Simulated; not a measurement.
## Run report: Li15O8 (charge −1), nudged elastic band (part 2 of 2)

Li15O8 (defect cell, 23 atoms in the cell, total charge −1); DFT PBE, scalar-relativistic, plane waves, PAW, no spin polarisation; cutoff 420 eV, 4×4×4 k-mesh, Gaussian smearing of 0.05 eV. The structure derives from an entry of the Crystallography Open Database. It belongs to a series of runs on one base structure; here: band between the two ends.

Geometry of the input (Å; fractional positions):
```
-4.6257  -4.6257  0.0000
-4.6257  0.0000  -4.6257
0.0000  -4.6257  -4.6257
Li 0.8721  0.3779  0.3779
Li 0.3779  0.8721  0.3779
Li 0.8721  0.8721  0.3779
Li 0.3779  0.3779  0.8721
Li 0.8721  0.3779  0.8721
Li 0.3779  0.8721  0.8721
Li 0.8750  0.8750  0.8750
Li 0.1250  0.1250  0.1250
Li 0.6028  0.1472  0.1472
Li 0.1472  0.6028  0.1472
Li 0.6028  0.6028  0.1472
Li 0.1472  0.1472  0.6028
Li 0.6028  0.1472  0.6028
Li 0.1472  0.6028  0.6028
Li 0.6250  0.6250  0.6250
O  0.5053  0.5053  -0.0159
O  1.0018  0.4947  0.0018
O  0.4947  1.0018  0.0018
O  1.0018  1.0018  0.0018
O  0.5053  0.5053  0.5053
O  0.9841  0.5053  0.5053
O  0.5053  0.9841  0.5053
O  1.0018  1.0018  0.4947
```

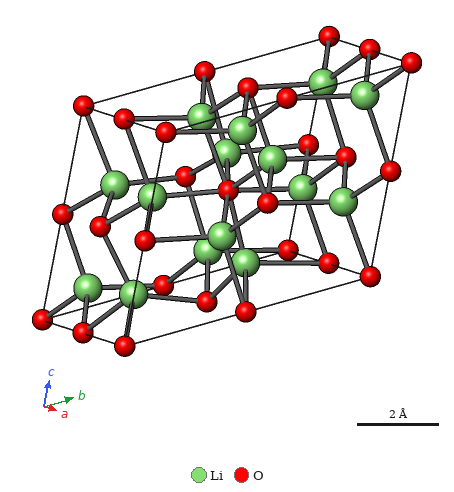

The structure as given in the input (ball-and-stick view of the cell of the calculation, seen slightly off an axis).

Output, continued
```
  k-point 0: bands = ["-40.5543", "-40.4188", "-40.3881", "-40.3482", "-40.3474", "-40.3329", "-40.3317", "-40.3165", "-40.2816", "-40.2329", "-40.2122", "-40.1170", "-40.0696", "-39.8279", "-39.7704", "-12.8514", "-12.8061", "-12.6244", "-12.5092", "-12.4923", "-12.4780", "-12.4645", "-12.4524", "-0.2146", "-0.1015", "-0.0889", "-0.0728", "0.9348", "0.9528", "1.0623", "1.1671", "1.1963", "1.3031", "1.3076", "1.3708", "1.5227", "2.0059", "2.1597", "2.1801", "2.1942", "2.2708", "2.2941", "2.3074", "2.4346", "2.6138", "2.6917", "2.7010", "7.4867", "7.5933", "7.8094", "7.9365", "10.5196", "11.2788", "11.6784", "11.9536", "12.1882", "12.3613", "12.3755", "12.4447", "14.6006", "14.6031", "14.6214", "14.7276", "14.8137", "14.8660", "14.8666", "14.9743", "15.3415", "15.5701", "15.6289"]
  k-point 1: bands = ["-40.5530", "-40.4127", "-40.3851", "-40.3666", "-40.3612", "-40.3232", "-40.3171", "-40.3158", "-40.2862", "-40.2320", "-40.2119", "-40.1178", "-40.0688", "-39.8271", "-39.7710", "-12.8742", "-12.7685", "-12.6119", "-12.5283", "-12.4860", "-12.4854", "-12.4685", "-12.4578", "-0.0697", "0.0053", "0.0435", "0.2720", "0.8118", "0.8350", "1.0100", "1.1145", "1.2467", "1.2804", "1.3908", "1.4616", "1.5452", "1.8888", "1.9837", "2.0502", "2.0793", "2.1194", "2.1713", "2.1863", "2.3725", "2.4197", "2.6073", "2.6492", "8.0128", "8.0373", "8.3593", "8.4651", "10.1141", "10.8732", "10.9753", "11.0789", "11.7776", "12.6148", "12.8723", "13.3377", "14.7547", "14.8502", "14.8515", "14.8987", "14.9747", "15.0242", "15.1012", "15.1552", "15.4291", "15.4823", "15.7553"]
  k-point 2: bands = ["-40.5517", "-40.3988", "-40.3881", "-40.3762", "-40.3755", "-40.3194", "-40.3146", "-40.2993", "-40.2987", "-40.2312", "-40.2116", "-40.1185", "-40.0680", "-39.8263", "-39.7716", "-12.8877", "-12.7350", "-12.5819", "-12.5758", "-12.4865", "-12.4733", "-12.4719", "-12.4711", "0.2844", "0.2846", "0.3812", "0.3981", "0.4975", "0.5200", "0.8921", "1.2429", "1.4102", "1.4845", "1.5505", "1.5768", "1.6112", "1.6514", "1.6926", "1.7148", "1.7597", "1.8791", "1.9674", "2.0033", "2.4160", "2.4678", "2.5529", "2.5621", "8.8211", "8.9340", "9.1422", "9.4607", "9.6126", "9.7522", "9.9519", "10.0158", "11.8334", "13.4483", "13.7606", "14.0392", "14.1049", "14.1159", "14.5565", "14.8879", "15.1921", "15.2168", "15.3549", "15.3570", "15.3600", "15.6392", "15.7102"]
  k-point 35: bands = ["-40.5517", "-40.4004", "-40.3867", "-40.3767", "-40.3751", "-40.3198", "-40.3127", "-40.2996", "-40.2986", "-40.2319", "-40.2123", "-40.1182", "-40.0678", "-39.8263", "-39.7717", "-12.8027", "-12.8013", "-12.6458", "-12.5243", "-12.4852", "-12.4801", "-12.4777", "-12.4697", "0.3155", "0.3762", "0.4082", "0.4929", "0.5038", "0.5189", "0.9210", "1.2544", "1.3803", "1.4361", "1.4765", "1.5732", "1.6137", "1.6604", "1.7524", "1.7729", "1.8040", "1.8424", "1.8873", "1.9834", "2.2115", "2.4875", "2.5002", "2.5100", "8.7419", "8.9460", "9.1945", "9.5112", "9.5963", "9.8684", "9.9294", "10.1726", "11.6465", "13.3450", "13.8232", "13.9549", "13.9690", "14.3399", "14.4627", "15.0846", "15.1548", "15.1954", "15.3156", "15.3202", "15.5969", "15.6264", "15.6936"]
this run last wrote the band of iteration 4 to [file]
--- NEB band (7 images, 4 band iterations, 139 SCF iterations) ---
  forward barrier  = 0.283582 eV
  backward barrier = 0.283582 eV
  lagrangian_above_aufbau_ev (what the smearing adds, to first order; not taken off the barriers): saddle image +0.000000 eV, end points +0.000000 and +0.000000 eV
  energies are F+E_penalty+E_count in eV, relative to image 0
  image     s (Å)  Δ vs image 0  max|band force component| (eV/Å)
      0    0.0000      0.000000                                 —
      1    0.3340      0.075082                          1.457e-2
      2    0.6679      0.215223                          1.998e-2
  *   3    1.0019      0.283582                          1.782e-2
      4    1.3359      0.215223                          1.999e-2
      5    1.6698      0.075081                          1.458e-2
      6    2.0038     -0.000000                                 —
  highest-image geometry (image 3):
  cell:  # Å, volume = 197.9533 Å³
    - [-4.6257010038, -4.6257010038, 0.0]
    - [-4.6257010038, 0.0, -4.6257010038]
    - [0.0, -4.6257010038, -4.6257010038]
  atoms:
    - { symbol: Li, position: [0.8745225233320993, 0.3754773757071147, 0.3754773794743892] }
    - { symbol: Li, position: [0.3879117107710861, 0.8781355579685044, 0.36712920671072774] }
    - { symbol: Li, position: [0.8668233958960677, 0.8781356505689203, 0.3671293187708037] }
    - { symbol: Li, position: [0.38791171642627886, 0.3671292043736045, 0.878135563980706] }
    - { symbol: Li, position: [0.8668233902609273, 0.3671293168423746, 0.878135653396497] }
    - { symbol: Li, position: [0.3746769323040383, 0.8753231222544817, 0.8753231256836389] }
    - { symbol: Li, position: [0.8590307685740065, 0.8909691188818992, 0.890969107345657] }
    - { symbol: Li, position: [0.12547747980060386, 0.12452261697042794, 0.12452261951341065] }
    - { symbol: Li, position: [0.4999999686920655, 0.2500000491818168, 0.2500000323325053] }
    - { symbol: Li, position: [0.13317656045536863, 0.6218643437994342, 0.13287070896026537] }
    - { symbol: Li, position: [0.6120883100329169, 0.621864423687273, 0.13287082797132205] }
    - { symbol: Li, position: [0.13317655051204053, 0.13287070752293756, 0.6218643479732813] }
    - { symbol: Li, position: [0.6120883160926913, 0.13287082528718874, 0.6218644270588252] }
    - { symbol: Li, position: [0.1409693727237813, 0.609030751698211, 0.6090307444333409] }
    - { symbol: Li, position: [0.6253230862076987, 0.6246768556616331, 0.6246768598289847] }
    - { symbol: O, position: [0.49999997002494956, 0.519054878216878, -0.01905480915441715] }
    - { symbol: O, position: [0.999999985039373, 0.4976428624687896, 0.002357161365583005] }
    - { symbol: O, position: [0.4909624653059412, 0.9991358756365641, -0.0008641195927894252] }
    - { symbol: O, position: [1.0107657159243415, 0.9991359088314258, -0.0008640869933686512] }
    - { symbol: O, position: [0.5090375405843925, 0.5008641120977894, 0.5008641140067999] }
    - { symbol: O, position: [0.9892342865622067, 0.5008640862829437, 0.5008640862465339] }
    - { symbol: O, position: [0.49999996907533206, 0.98094519422479, 0.519054873317548] }
    - { symbol: O, position: [0.9999999854017922, 1.0023571618349985, 0.4976428573697562] }
```

The last band as extended XYZ (Å, eV, eV/Å)
```
23
Lattice="-4.6257 -4.6257 0.0000 -4.6257 0.0000 -4.6257 0.0000 -4.6257 -4.6257" Properties=species:S:1:pos:R:3:forces:R:3 image=0 energy=-7628.16989
Li   -5.7821   -5.7821   -3.4964    0.0000   0.0000  -0.0001
Li   -5.7821   -3.4964   -5.7821    0.0000  -0.0001   0.0000
Li   -8.0679   -5.7821   -5.7821    0.0001   0.0000   0.0000
Li   -3.4964   -5.7821   -5.7821   -0.0001   0.0000   0.0000
Li   -5.7821   -8.0679   -5.7821    0.0000   0.0001   0.0000
Li   -5.7821   -5.7821   -8.0679    0.0000   0.0000   0.0001
Li   -8.0950   -8.0950   -8.0950    0.0000   0.0000   0.0000
Li   -1.1564   -1.1564   -1.1564    0.0000   0.0000   0.0000
Li   -3.4693   -3.4693   -1.3622    0.0000   0.0000  -0.0001
Li   -3.4693   -1.3622   -3.4693    0.0000  -0.0001   0.0000
Li   -5.5763   -3.4693   -3.4693    0.0001   0.0000   0.0000
Li   -1.3622   -3.4693   -3.4693   -0.0001   0.0000   0.0000
Li   -3.4693   -5.5763   -3.4693    0.0000   0.0001   0.0000
Li   -3.4693   -3.4693   -5.5763    0.0000   0.0000   0.0001
Li   -5.7821   -5.7821   -5.7821    0.0000   0.0000   0.0000
O    -4.6746   -2.2639   -2.2639    0.0009  -0.0009  -0.0009
O    -6.9222   -4.6421   -2.2965    0.0047  -0.0047   0.0047
O    -6.9222   -2.2965   -4.6421    0.0047   0.0047  -0.0047
O    -9.2678   -4.6421   -4.6421   -0.0047  -0.0047  -0.0047
O    -4.6746   -4.6746   -4.6746    0.0009   0.0009   0.0009
O    -6.8896   -6.8896   -4.6746   -0.0009  -0.0009   0.0009
O    -6.8896   -4.6746   -6.8896   -0.0009   0.0009  -0.0009
O    -9.2678   -6.9222   -6.9222   -0.0047   0.0047   0.0047
23
Lattice="-4.6257 -4.6257 0.0000 -4.6257 0.0000 -4.6257 0.0000 -4.6257 -4.6257" Properties=species:S:1:pos:R:3:forces:R:3 image=1 energy=-7628.09481
Li   -5.7821   -5.7821   -3.4808    0.0000   0.0000  -0.0330
Li   -5.7986   -3.4992   -5.7653    0.0338  -0.0024  -0.0261
Li   -8.0650   -5.7656   -5.7653    0.0024  -0.0338  -0.0261
Li   -3.4992   -5.7986   -5.7653   -0.0024   0.0338  -0.0261
Li   -5.7656   -8.0650   -5.7653   -0.0338   0.0024  -0.0261
Li   -5.7821   -5.7821   -8.0841    0.0000   0.0000   0.0057
Li   -8.0950   -8.0950   -8.1709    0.0000   0.0000   0.0246
Li   -1.1564   -1.1564   -1.1559    0.0000   0.0000  -0.0203
Li   -3.4693   -3.4693   -1.6684    0.0000   0.0000   0.3554
Li   -3.4761   -1.3084   -3.4752    0.0079  -0.0481   0.0004
Li   -5.6301   -3.4625   -3.4752    0.0481  -0.0078   0.0004
Li   -1.3084   -3.4761   -3.4752   -0.0481   0.0079   0.0004
Li   -3.4625   -5.6301   -3.4752   -0.0078   0.0481   0.0004
Li   -3.4693   -3.4693   -5.5916    0.0000   0.0000   0.0011
Li   -5.7821   -5.7821   -5.7787    0.0000   0.0000  -0.0268
O    -4.6922   -2.2464   -2.2904    0.0217  -0.0217  -0.0080
O    -6.9267   -4.6376   -2.2991    0.0061  -0.0061  -0.0156
O    -6.9134   -2.2877   -4.6461   -0.0210  -0.0210  -0.0391
O    -9.2765   -4.6508   -4.6461    0.0210   0.0210  -0.0390
O    -4.6781   -4.6781   -4.6591   -0.0014  -0.0014  -0.0394
O    -6.8861   -6.8861   -4.6591    0.0014   0.0014  -0.0394
O    -6.8721   -4.6922   -6.9161   -0.0217   0.0217  -0.0080
O    -9.2633   -6.9267   -6.9248   -0.0061   0.0061  -0.0156
23
Lattice="-4.6257 -4.6257 0.0000 -4.6257 0.0000 -4.6257 0.0000 -4.6257 -4.6257" Properties=species:S:1:pos:R:3:forces:R:3 image=2 energy=-7627.95467
Li   -5.7821   -5.7821   -3.4754    0.0000   0.0000  -0.0270
Li   -5.8252   -3.4974   -5.7587    0.0414  -0.0067  -0.0171
Li   -8.0669   -5.7390   -5.7587    0.0067  -0.0414  -0.0171
Li   -3.4974   -5.8252   -5.7587   -0.0067   0.0414  -0.0171
Li   -5.7390   -8.0669   -5.7587   -0.0414   0.0067  -0.0171
Li   -5.7821   -5.7821   -8.0934    0.0000   0.0000   0.0064
Li   -8.0950   -8.0950   -8.2133    0.0000   0.0000   0.0056
Li   -1.1564   -1.1564   -1.1533    0.0000   0.0000  -0.0162
Li   -3.4693   -3.4693   -1.9882    0.0000   0.0000   0.3421
Li   -3.4849   -1.2664   -3.4841    0.0040  -0.0340  -0.0010
Li   -5.6722   -3.4536   -3.4841    0.0340  -0.0040  -0.0010
Li   -1.2664   -3.4849   -3.4841   -0.0340   0.0040  -0.0010
Li   -3.4536   -5.6722   -3.4841   -0.0040   0.0340  -0.0010
Li   -3.4693   -3.4693   -5.6114    0.0000   0.0000   0.0084
Li   -5.7821   -5.7821   -5.7782    0.0000   0.0000  -0.0291
O    -4.7073   -2.2313   -2.3065    0.0142  -0.0142  -0.0203
O    -6.9275   -4.6367   -2.3048    0.0082  -0.0082  -0.0113
O    -6.9020   -2.2763   -4.6329   -0.0179  -0.0179  -0.0376
O    -9.2880   -4.6623   -4.6329    0.0179   0.0179  -0.0376
O    -4.6769   -4.6769   -4.6471   -0.0049  -0.0049  -0.0398
O    -6.8874   -6.8874   -4.6471    0.0049   0.0049  -0.0398
O    -6.8570   -4.7073   -6.9322   -0.0142   0.0142  -0.0203
O    -9.2624   -6.9275   -6.9305   -0.0082   0.0082  -0.0113
23
Lattice="-4.6257 -4.6257 0.0000 -4.6257 0.0000 -4.6257 0.0000 -4.6257 -4.6257" Properties=species:S:1:pos:R:3:forces:R:3 image=3 energy=-7627.88631
Li   -5.7821   -5.7821   -3.4737    0.0000   0.0000  -0.0052
Li   -5.8564   -3.4926   -5.7602    0.0082  -0.0038  -0.0049
Li   -8.0717   -5.7079   -5.7602    0.0038  -0.0082  -0.0049
Li   -3.4926   -5.8564   -5.7602   -0.0038   0.0082  -0.0049
Li   -5.7079   -8.0717   -5.7602   -0.0082   0.0038  -0.0049
Li   -5.7821   -5.7821   -8.0980    0.0000   0.0000   0.0178
Li   -8.0950   -8.0950   -8.2427    0.0000   0.0000  -0.0064
Li   -1.1564   -1.1564   -1.1520    0.0000   0.0000   0.0052
Li   -3.4693   -3.4693   -2.3129    0.0000   0.0000   0.0000
Li   -3.4926   -1.2307   -3.4912   -0.0038   0.0082   0.0049
Li   -5.7079   -3.4460   -3.4912   -0.0082   0.0038   0.0049
Li   -1.2307   -3.4926   -3.4912    0.0082  -0.0038   0.0049
Li   -3.4460   -5.7079   -3.4912    0.0038  -0.0082   0.0049
Li   -3.4693   -3.4693   -5.6344    0.0000   0.0000   0.0064
Li   -5.7821   -5.7821   -5.7791    0.0000   0.0000  -0.0178
O    -4.7138   -2.2247   -2.3129    0.0069  -0.0069   0.0000
O    -6.9276   -4.6366   -2.3129    0.0093  -0.0093   0.0000
O    -6.8927   -2.2670   -4.6177   -0.0043  -0.0043   0.0025
O    -9.2972   -4.6715   -4.6177    0.0043   0.0043   0.0025
O    -4.6715   -4.6715   -4.6337    0.0043   0.0043  -0.0025
O    -6.8928   -6.8928   -4.6337   -0.0043  -0.0043  -0.0025
O    -6.8504   -4.7138   -6.9386   -0.0069   0.0069   0.0000
O    -9.2623   -6.9276   -6.9386   -0.0093   0.0093   0.0000
23
Lattice="-4.6257 -4.6257 0.0000 -4.6257 0.0000 -4.6257 0.0000 -4.6257 -4.6257" Properties=species:S:1:pos:R:3:forces:R:3 image=4 energy=-7627.95467
Li   -5.7821   -5.7821   -3.4725    0.0000   0.0000   0.0162
Li   -5.8921   -3.4849   -5.7673   -0.0340   0.0040   0.0010
Li   -8.0793   -5.6722   -5.7673   -0.0041   0.0340   0.0010
Li   -3.4849   -5.8921   -5.7673    0.0040  -0.0340   0.0010
Li   -5.6722   -8.0793   -5.7673    0.0340  -0.0041   0.0010
Li   -5.7821   -5.7821   -8.0989    0.0000   0.0000   0.0291
Li   -8.0950   -8.0950   -8.2657    0.0000   0.0000  -0.0084
Li   -1.1564   -1.1564   -1.1503    0.0000   0.0000   0.0270
Li   -3.4693   -3.4693   -2.6375    0.0000   0.0000  -0.3421
Li   -3.4974   -1.1995   -3.4927   -0.0067   0.0414   0.0171
Li   -5.7390   -3.4412   -3.4927   -0.0414   0.0067   0.0171
Li   -1.1995   -3.4974   -3.4927    0.0414  -0.0067   0.0171
Li   -3.4412   -5.7390   -3.4927    0.0067  -0.0414   0.0171
Li   -3.4693   -3.4693   -5.6638    0.0000   0.0000  -0.0056
Li   -5.7821   -5.7821   -5.7837    0.0000   0.0000  -0.0064
O    -4.7073   -2.2313   -2.3192    0.0142  -0.0142   0.0203
O    -6.9275   -4.6367   -2.3209    0.0082  -0.0082   0.0113
O    -6.8874   -2.2617   -4.6043    0.0049   0.0049   0.0398
O    -9.3026   -4.6769   -4.6043   -0.0049  -0.0049   0.0398
O    -4.6623   -4.6623   -4.6185    0.0179   0.0179   0.0376
O    -6.9020   -6.9020   -4.6185   -0.0179  -0.0179   0.0376
O    -6.8570   -4.7073   -6.9449   -0.0142   0.0142   0.0203
O    -9.2624   -6.9275   -6.9466   -0.0082   0.0082   0.0113
23
Lattice="-4.6257 -4.6257 0.0000 -4.6257 0.0000 -4.6257 0.0000 -4.6257 -4.6257" Properties=species:S:1:pos:R:3:forces:R:3 image=5 energy=-7628.09481
Li   -5.7821   -5.7821   -3.4698    0.0000   0.0000   0.0203
Li   -5.9341   -3.4761   -5.7762   -0.0481   0.0079  -0.0004
Li   -8.0882   -5.6301   -5.7762   -0.0079   0.0481  -0.0004
Li   -3.4761   -5.9341   -5.7762    0.0079  -0.0481  -0.0004
Li   -5.6301   -8.0882   -5.7762    0.0481  -0.0079  -0.0004
Li   -5.7821   -5.7821   -8.0984    0.0000   0.0000   0.0268
Li   -8.0950   -8.0950   -8.2855    0.0000   0.0000  -0.0011
Li   -1.1564   -1.1564   -1.1449    0.0000   0.0000   0.0330
Li   -3.4693   -3.4693   -2.9573    0.0000   0.0000  -0.3554
Li   -3.4992   -1.1729   -3.4861   -0.0024   0.0338   0.0261
Li   -5.7656   -3.4393   -3.4861   -0.0338   0.0024   0.0261
Li   -1.1729   -3.4992   -3.4861    0.0338  -0.0024   0.0261
Li   -3.4393   -5.7656   -3.4861    0.0024  -0.0338   0.0261
Li   -3.4693   -3.4693   -5.7062    0.0000   0.0000  -0.0246
Li   -5.7821   -5.7821   -5.7930    0.0000   0.0000  -0.0057
O    -4.6922   -2.2464   -2.3353    0.0217  -0.0217   0.0080
O    -6.9267   -4.6376   -2.3266    0.0061  -0.0061   0.0156
O    -6.8861   -2.2604   -4.5923    0.0014   0.0014   0.0394
O    -9.3038   -4.6781   -4.5923   -0.0014  -0.0014   0.0394
O    -4.6508   -4.6508   -4.6053    0.0210   0.0210   0.0391
O    -6.9134   -6.9134   -4.6053   -0.0210  -0.0210   0.0390
O    -6.8721   -4.6922   -6.9610   -0.0217   0.0217   0.0080
O    -9.2633   -6.9267   -6.9523   -0.0061   0.0061   0.0156
23
Lattice="-4.6257 -4.6257 0.0000 -4.6257 0.0000 -4.6257 0.0000 -4.6257 -4.6257" Properties=species:S:1:pos:R:3:forces:R:3 image=6 energy=-7628.16989
Li   -5.7821   -5.7821   -3.4693    0.0000   0.0000   0.0000
Li   -5.9879   -3.4693   -5.7821   -0.0001   0.0000   0.0000
Li   -8.0950   -5.5763   -5.7821    0.0000   0.0001   0.0000
Li   -3.4693   -5.9879   -5.7821    0.0000  -0.0001   0.0000
Li   -5.5763   -8.0950   -5.7821    0.0001   0.0000   0.0000
Li   -5.7821   -5.7821   -8.0950    0.0000   0.0000   0.0000
Li   -8.0950   -8.0950   -8.3008    0.0000   0.0000  -0.0001
Li   -1.1564   -1.1564   -1.1293    0.0000   0.0000   0.0001
Li   -3.4693   -3.4693   -3.2635    0.0000   0.0000   0.0001
Li   -3.4964   -1.1564   -3.4693   -0.0001   0.0000   0.0000
Li   -5.7821   -3.4422   -3.4693    0.0000   0.0001   0.0000
Li   -1.1564   -3.4964   -3.4693    0.0000  -0.0001   0.0000
Li   -3.4422   -5.7821   -3.4693    0.0001   0.0000   0.0000
Li   -3.4693   -3.4693   -5.7821    0.0000   0.0000   0.0000
Li   -5.7821   -5.7821   -5.8092    0.0000   0.0000  -0.0001
O    -4.6746   -2.2639   -2.3618    0.0009  -0.0009   0.0009
O    -6.9222   -4.6421   -2.3292    0.0047  -0.0047  -0.0047
O    -6.8896   -2.2639   -4.5768   -0.0009  -0.0009  -0.0009
O    -9.3003   -4.6746   -4.5768    0.0009   0.0009  -0.0009
O    -4.6421   -4.6421   -4.6093   -0.0047  -0.0047   0.0047
O    -6.9222   -6.9222   -4.6093    0.0047   0.0047   0.0047
O    -6.8896   -4.6746   -6.9875   -0.0009   0.0009   0.0009
O    -9.2678   -6.9222   -6.9549   -0.0047   0.0047  -0.0047
```

Key numbers

```json
{"quantity": "outcome", "value": "converged"}
{"quantity": "highest image above the start", "value": "0.284 eV"}
{"quantity": "highest image above the end", "value": "0.284 eV"}
{"quantity": "electrons treated", "value": "94"}
{"quantity": "wall time", "value": "5.6 min (CPU time 15 min)"}
{"quantity": "peak memory", "value": "2.3 GiB"}
```

Whether the highest image is a saddle point, and of what order, was not checked.

Hardware: 4 threads of Arm Neoverse V1. The host was shared, and the program was a development build.
